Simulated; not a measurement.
**TlI: density, localisation and related maps**

The calculation's input:

```
crystal:
  lattice:
    - [4.15842246098, 0.0, 0.0]
    - [0.0, 4.15842246098, 0.0]
    - [0.0, 0.0, 4.29420768419]
  atoms:
    - { symbol: Tl, position: [0.0, 0.0, 0.0] }
    - { symbol: I, position: [0.5, 0.5, 0.5] }
kpoints:
  mp_grid: { grid: [6, 6, 6] }
scf:
  occupations: { method: fixed }
hamiltonian:
  xc: r2scan
  pseudopotentials: { kind: paw }
relax:
  f_tol: 0.002
  max_steps: 80
  cell: { fix: [a, b, gamma] }
output:
  forces: true
  stress: true
  write_density: true
  write_potential: true
  elf: true
  volumetric_format: npy
```

Launched as:

```sh
dft run input.yaml --threads 1 --pin off --max-ram 3072MiB --backend cpu --events-out ev --progress --plain --runs-dir out
```

Below, planes, directions and counts refer to the conventional cell (a = 4.16 Å, b = 4.16 Å, c = 4.30 Å, α = 90.00°, β = 90.00°, γ = 90.00°).

The fields are those of the run's last geometry, not of the input's.

Space group P4/mmm; changed on purpose from its base cell (in-plane strain -0.02, out-of-plane length and atoms relaxed by PAW).

Computed with an electronic-structure code, DFT, r2SCAN, PAW with the program's default frozen-core files, scalar-relativistic; relaxation of cell and atoms.

Core electrons are frozen (PAW), and the valence fields are smoothed inside the atomic spheres.

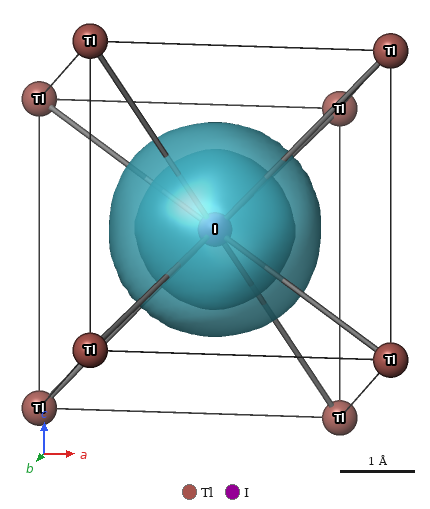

Figure 1. Isosurface of the ELF at 0.7 (cyan), seen at an oblique angle. Only the valence region is drawn (cores and ρ < 0.01 e/Å³ removed). Sticks mark near contacts.

What do the ELF domains correspond to?

The ELF exceeds this value in one region wrapped around I (its valence shell), counted in one cell of 2 atoms. Any copies at cell faces, edges or corners count once.


Tl–I (3.64 Å): the ELF peaks at about 0.75 in the valence shell of I, 1.3 Å from its nucleus, and drops to about 0.10 between the two atoms.

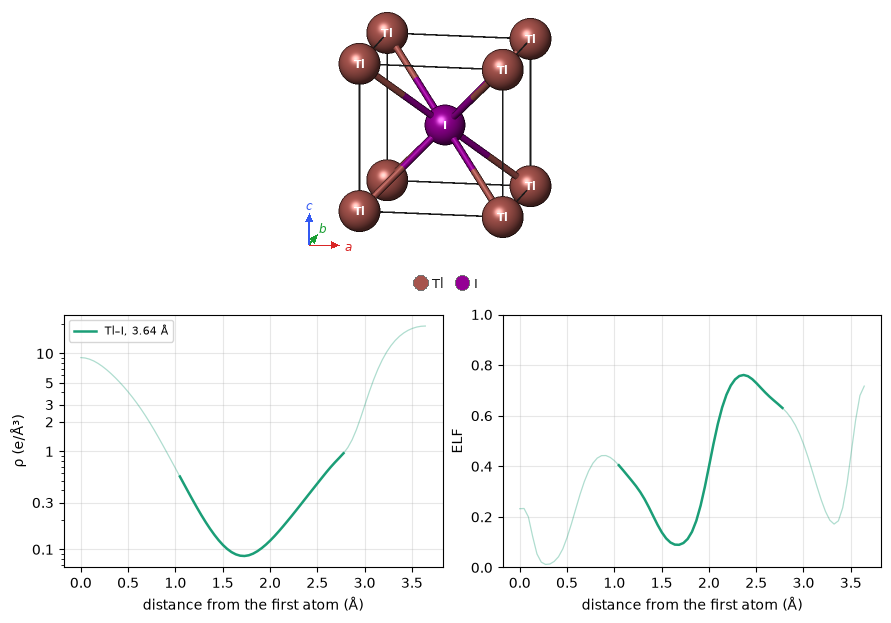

Figure 2. Valence pseudo-density and electron localisation function along straight lines between neighbouring atoms. Thin, pale parts lie inside the atomic spheres. The structure is drawn too.

What can be read from the curves?

Tl–I (3.64 Å): the density is about 0.09 e/Å³ at the midpoint; the ELF peaks at about 0.75 in the valence shell of I, 1.3 Å from its nucleus, and drops to about 0.10 between the two atoms.

Metal or insulator at this level of theory?

It is gapped, with a Kohn–Sham gap of 1.9 eV on the k-point mesh (the band edges may lie off the mesh, which would make the gap smaller).

Timing: the r2SCAN relaxation behind this (2 atoms in its input) needed 22 s (wall time) on one thread of Arm Neoverse V1, with a peak memory of 0.52 GiB. The host was shared with other jobs. The program was a development build.
